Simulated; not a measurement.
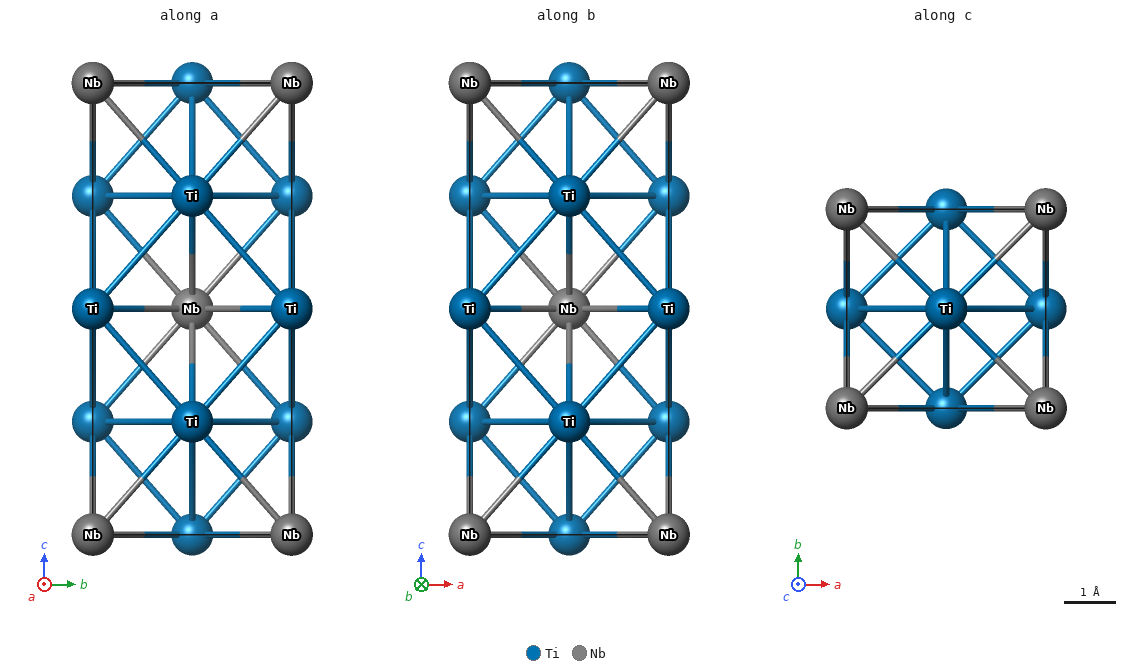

The crystal in a ball-and-stick representation, seen along the a axis, along the b axis and along the c axis. The lines enclose the conventional unit cell; boundary atoms appear with their images.

The composition is Ti3Nb.

Question: Give the coordination environment of Nb.

Answer: Each Nb has twelve Ti in a distorted cuboctahedral arrangement at about 2.8 to 3.0 Å.

Question: Describe the bonded network.

Answer: The bonds build a three-dimensional framework.

Its origin is a structure listed in the Materials Project. Earlier steps of the study may have refined or changed the cell and positions. It was run through an electronic-structure code as a DFT input.

The BLYP single point behind this (4 atoms in its input) took 10 s of wall time on one thread (processor not recorded). The program was a development build.
